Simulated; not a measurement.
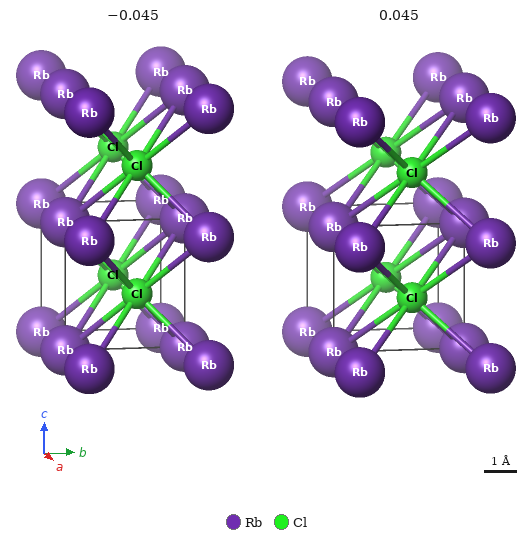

Solid RbCl (set up in Pm-3m), under biaxial strain in the a–b plane (c relaxed, atoms fixed by symmetry), with energies (extrapolated to zero smearing) counted from the relaxed crystal, which is the row at zero. The picture shows the first and the last member. The picture is a ball-and-stick view of the cell of the calculation, repeated 2 × 1 × 2 with one cell outlined, seen slightly off an axis.

Computed with an electronic-structure code: DFT PBE, scalar-relativistic, plane waves, PAW. Settings: plane-wave cutoff 420 eV; k-point mesh 6 × 6 × 6; occupations gaussian; smearing width 0.02 eV; no spin polarisation; force threshold 0.008 eV/Å.

```json
{"strain": "−0.045", "energy (meV/atom)": "19.71", "a (Å)": "3.819", "c (Å)": "4.067", "band gap (eV)": "4.94"}
{"strain": "−0.03", "energy (meV/atom)": "?", "a (Å)": "?", "c (Å)": "?", "band gap (eV)": "?"}
{"strain": "−0.015", "energy (meV/atom)": "2.21", "a (Å)": "3.939", "c (Å)": "4.020", "band gap (eV)": "4.84"}
{"strain": "0.0", "energy (meV/atom)": "0.00", "a (Å)": "3.998", "c (Å)": "3.998", "band gap (eV)": "4.77"}
{"strain": "0.015", "energy (meV/atom)": "1.67", "a (Å)": "4.058", "c (Å)": "3.988", "band gap (eV)": "4.61"}
{"strain": "0.03", "energy (meV/atom)": "6.90", "a (Å)": "4.118", "c (Å)": "3.977", "band gap (eV)": "4.45"}
{"strain": "0.045", "energy (meV/atom)": "15.38", "a (Å)": "4.178", "c (Å)": "3.969", "band gap (eV)": "4.30"}
```

Question: Fill in the missing row.

Answer: A parabola through three neighbouring rows (−0.045, −0.015, 0.0) gives, with Lagrange weights, (0.3333)(19.71) + (1.0000)(2.21) + (−0.3333)(0.00) = 8.78 meV/atom. The calculation gives 8.67 meV/atom (a = 3.879 Å, c = 4.042 Å). The estimate is 0.11 meV/atom too high. For the gap a parabola through the rows −0.045, −0.015, 0.0 gives 4.90 eV, and the calculation 4.90 eV (semilocal gaps, lower than measured ones as a rule). From the first member to the last: Cl–Rb 3.380 → 3.559 Å.

The whole series:

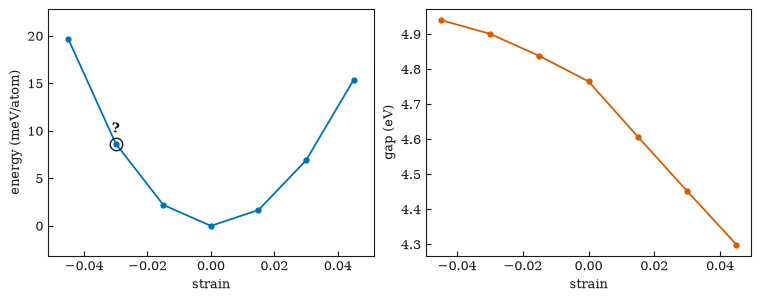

Wall times with 2 atoms in the input, where recorded: PBE single point, 1 s; PBE cell relaxation (6 runs), 6.7 to 8.6 s each. They ran on one thread (processor not recorded). This isn't a like-for-like benchmark. The program was a development build.
